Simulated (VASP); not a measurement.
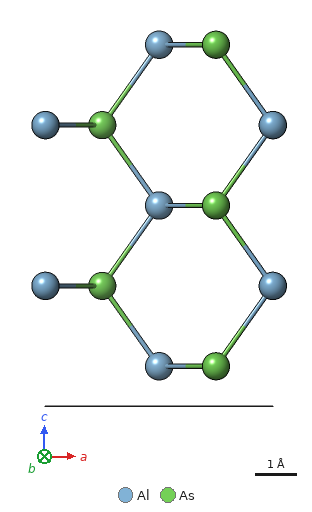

Starting structure of a slab of composition AlAs. The picture is a ball-and-stick view of the 1 × 2 repeat of the cell, outlined in the plane, without the vacuum, seen along the b axis.

The run lets the atoms move in a fixed cell.

Method: VASP, Kohn-Sham DFT of a periodic cell, PBEsol, VASP PAW PBE potentials, recommended.

Input
```
SYSTEM = AlAs
PREC = Accurate
ENCUT = 520
EDIFF = 1E-6
ISMEAR = 0
SIGMA = 0.05
LREAL = .False.
LASPH = .True.
NELM = 80
ALGO = Normal
ISIF = 2
LWAVE = .False.
LCHARG = .False.
LDIPOL = .True.
IDIPOL = 3
DIPOL = 0.5 0.5 0.500
GGA = PS
IBRION = 2
NSW = 100
EDIFFG = -0.015
KPAR = 8
```

Run as
```bash
cat potpaw_PBE.64/Al/POTCAR potpaw_PBE.64/As/POTCAR > POTCAR
mpirun -np 8 vasp_std > vasp.out
```

The structure:
```
Al As
1.0
     5.66080    0.00000    0.00000
     0.00000    4.00279    0.00000
     0.00000    0.00000   24.00558
Al As
5 5
Direct
  0.50000 0.50000 0.33326
  0.00000 0.00000 0.41663
  0.50000 0.50000 0.50000
  0.00000 0.00000 0.58337
  0.50000 0.50000 0.66674
  0.75000 0.00000 0.33326
  0.25000 0.50000 0.41663
  0.75000 0.00000 0.50000
  0.25000 0.50000 0.58337
  0.75000 0.00000 0.66674
```

What does the optimiser find from here?

The largest moves relative to the structure's centre, 0.57 Å, are those of Al atoms. Largest moves by element: Al 0.57 Å, As 0.26 Å. The lattice vectors keep their values. Near-neighbour distances that change, for instance: Al–As 2.451 → 2.488 Å, Al–As 2.451 → 2.425 Å, Al–As 2.451 → 2.468 Å. Among the angles between lasting bonds that change: Al–As–Al 109.5° → 88.2°, Al–As–Al 109.5° → 93.5°, As–Al–As 109.5° → 124.1°. Over 16 geometry steps the energy falls by 1.482 eV per cell of the calculation. Largest force component: 1.3 eV/Å at the start, 0.014 eV/Å at the end.

After the run, drawn alike:

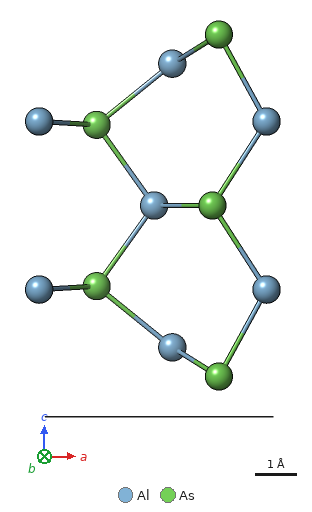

Cost: the PBEsol relaxation behind this (10 atoms in its input) took 8.8 min on 8 MPI ranks of Intel Xeon Platinum 8488C (Sapphire Rapids). The host was shared with other jobs, which can slow a run.
